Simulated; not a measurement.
SnO₂

The calculation's input:

```
crystal:
  lattice:
    - [1.6039156912, 0.9260211561, 4.0813809099]
    - [-1.6039156912, 0.9260211561, 4.0813809099]
    - [0.0, -1.8520423121, 4.0813809099]
  atoms:
    - { symbol: Sn, position: [0.5, 0.5, 0.5] }
    - { symbol: O, position: [0.2451905455, 0.2451905455, 0.2451905455] }
    - { symbol: O, position: [0.7548094545, 0.7548094545, 0.7548094545] }
basis:
  ecutwfc: 420
kpoints:
  mp_grid: { grid: [12, 12, 12] }
hamiltonian:
  xc: lda
scf:
  occupations: { method: gaussian, width: 0.05 }
output:
  forces: true
  stress: true
  eigenvalues: true
  write_density: true
  write_potential: true
  elf: true
  volumetric_format: npy
```

Command:

```sh
dft run input.yaml --threads 2 --pin off --max-ram 5120MiB --backend cpu --events-out ev --progress --plain --runs-dir out
```

Below, planes, directions and counts refer to the conventional cell (a = 3.21 Å, b = 3.21 Å, c = 12.24 Å, α = 90.00°, β = 90.00°, γ = 120.00°).

Space group R-3m; a cell that goes back to a database of computed crystals (as listed there, or changed since), not necessarily the ambient phase.

These are results of DFT LDA, scalar-relativistic, plane waves, PAW, not measurements.

### What can the converged valence pseudo-density and electron localisation function tell about the bonding?

Sn–O (2.09 Å): ρ at the midpoint is about 0.65 e/Å³; the ELF peaks at about 0.80 in the valence shell of O, 0.6 Å from its nucleus, and is about 0.25 at the midpoint (no shared electron pair shows on this line).

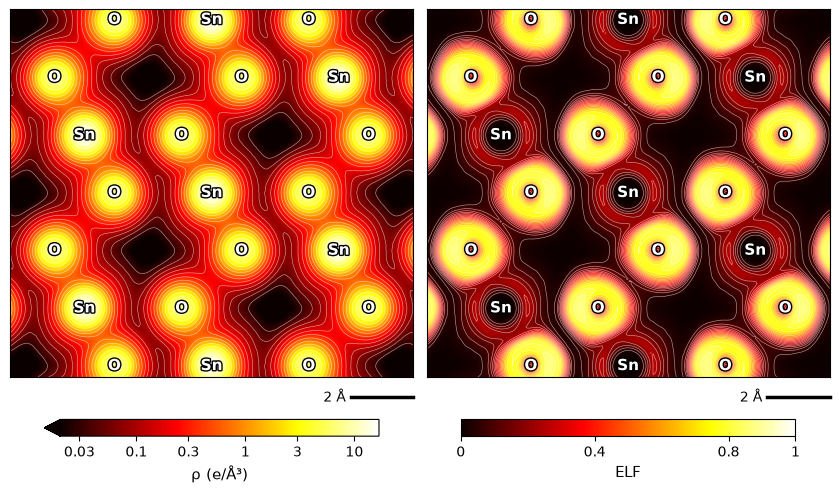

Computed valence pseudo-density and electron localisation function on the (110) plane of the conventional cell, in this order. 

In a PAW calculation such maps are meaningful between the atoms, not at the nuclei.
